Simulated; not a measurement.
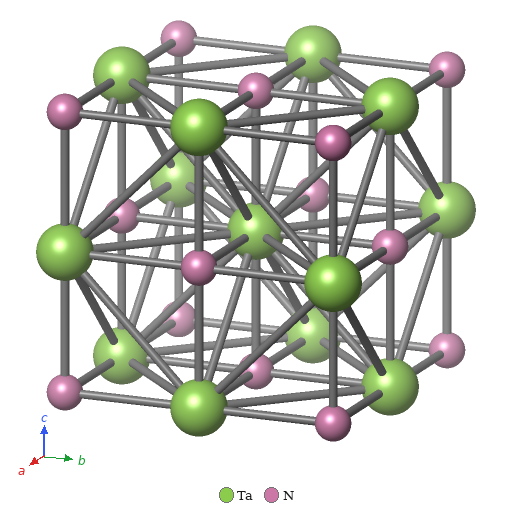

System: TaN, space group Fm-3m (No. 225). The picture shows the conventional cell.

The given structure:
```
Ta N
1.0
     0.00000    2.18784    2.18784
     2.18784    0.00000    2.18784
     2.18784    2.18784    0.00000
Ta N
1 1
Direct
  0.50000 0.50000 0.50000
  0.00000 0.00000 0.00000
```

Computed with an electronic-structure code: third-order Birch-Murnaghan fit to density functional energies at scaled volumes of the given relaxed cell, shape and atoms relaxed at each volume (as far as symmetry leaves them free); energies count from the fitted minimum; plane waves with PAW datasets, Γ-centred k mesh. Level: PBEsol, no spin polarisation.

- wave cutoff: 420 eV
- k mesh: 16×16×16
- occupations: Gaussian
- smearing width: 0.1 eV

What does the calculation give for the energy above the minimum against volume? The volume takes the values 9.844, 10.158, 10.472, 10.787, 11.101 Å³/atom.

A third-order Birch–Murnaghan fit gives V0 = 10.47 Å³/atom, B0 = 357 GPa and B′ = 4.4. The energy above the minimum is 47.0 meV/atom at volume 9.844 Å³/atom and 37.7 meV/atom at 11.101 Å³/atom; the lowest computed point is at volume 10.472 Å³/atom (0.0 meV/atom), and no other minimum shows. The solid is metallic at every point.

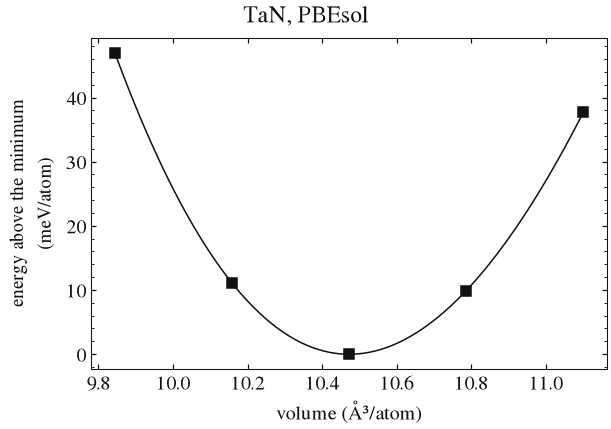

Wall-clock times with 2 atoms in the input, where recorded: PBEsol single point (4 runs), 2.9 to 4.7 s each on one thread of Intel Xeon Platinum 8488C (Sapphire Rapids); PBEsol cell relaxation, 16 s on one thread of Arm Neoverse V1. Each time covers all that its run computed. The hosts were shared, so the times are rough. The program was a development build.
